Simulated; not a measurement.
Here is a crystal structure:

```
Sn O
1.0
     4.57161    0.00000    0.00000
     0.00000    4.57161    0.00000
     0.00000    0.00000    3.14251
Sn O
2 4
Direct
  0.50000 0.50000 0.50000
  0.00000 0.00000 0.00000
  0.30536 0.30536 0.00000
  0.80536 0.19464 0.50000
  0.19464 0.80536 0.50000
  0.69464 0.69464 0.00000
```

> Before looking at a picture, describe the arrangement of atoms.

The solid is SnO₂. Symmetry: P4_2/mnm (No. 136), primitive tetragonal lattice. Type of structure: rutile. The cell holds 6 atoms (2 Sn, 4 O), Z = 2. Around each Sn lie six O in a distorted octahedral arrangement at 1.97 to 2.01 Å. The O atoms are each bonded to three Sn at 1.97 to 2.01 Å. The bonds build a three-dimensional framework.

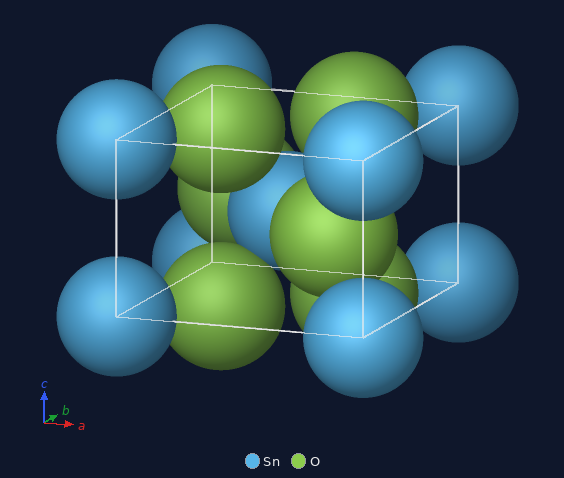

Structure drawing (space-filling), viewed slightly off an axis. One conventional unit cell is framed, with atoms on its boundary repeated. Colours: tin blue, oxygen green.

Its origin is a structure listed in the Materials Project. Earlier steps of the study, as a rule a relaxation of our own, may have changed the cell and positions, so they can lie some per cent off the listed ones. It was the input of a calculation with the program.

At this level of theory the run's own cell isn't at rest (compressed, at 20 GPa), so its distances can differ from those at equilibrium, the more so the softer the solid.

Timing: the run behind this (6 atoms in its input, 2 SCF iterations) took 11 s of wall time on one thread of Intel Xeon Platinum 8375C (Ice Lake), with a peak memory of 0.45 GiB. The command was `dft run input.yaml --threads 1 --pin off --max-ram 2560MiB --backend cpu --events-out ev --progress --plain --runs-dir out`. The host was shared, and the program was a development build.
